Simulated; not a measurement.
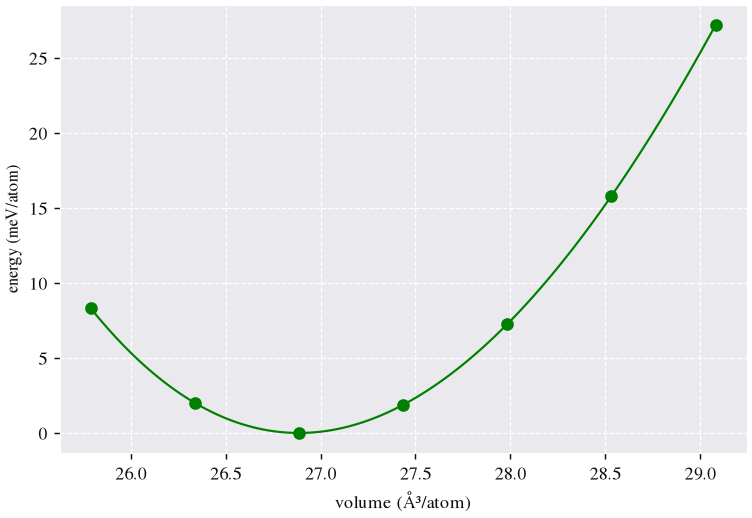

The figure shows the energy against volume for PbS, space group P-6m2 (No. 187).

Starting cell:
```
CELL_PARAMETERS angstrom
4.08970 0.00000 0.00000
-2.04485 3.54178 0.00000
0.00000 0.00000 3.78817
ATOMIC_POSITIONS crystal
Pb 0.00000 0.00000 0.00000
S 0.66667 0.33333 0.50000
```

Method: plane-wave DFT, no spin polarisation; energies at scaled volumes of the given cell, shape and fractions fixed, counted from the fit's minimum, third-order Birch-Murnaghan fit. Level: HSE06.

- k mesh: 4×4×4
- occupations: Fermi–Dirac
- smearing width: 0.05 eV
- potentials: built-in PAW
- wave cutoff: 420 eV
- density cutoff: 1680 eV

This calculation gives: equilibrium volume 26.89 Å³/atom and bulk modulus 55.5 GPa.

Now Pb is replaced by Hf on all its sites, which gives HfS in the same structure. The second calculation uses k mesh 6×6×6. How do these quantities change?

The equilibrium volume falls from 26.89 to 17.02 Å³/atom (−37 %) and the bulk modulus rises from 55.5 to 162.9 GPa (+194 %).

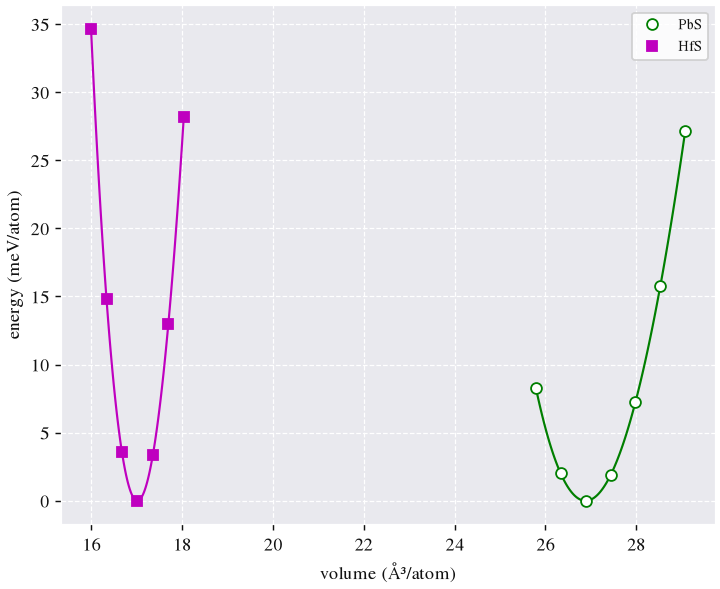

The two results together.

For PbS, limits of the calculation: coarse k mesh; spin-orbit coupling left out, heavy elements; the atomic fractions, and in a volume scan the shape, are frozen while scaling, which makes layered, chain and framework solids too stiff.

For HfS, limits of the calculation: the atomic fractions, and in a volume scan the shape, are frozen while scaling, which makes layered, chain and framework solids too stiff.

V0 and the bulk modulus come from third-order Birch–Murnaghan fits.

Of two timed runs behind this (HSE06 equation of state; inputs of 2 atoms), the shorter needed 2.2 min of wall time and the longer 4.3 min, on 2 threads of AMD EPYC 7R13 (Zen 3). The hosts were shared, and the program was a development build.
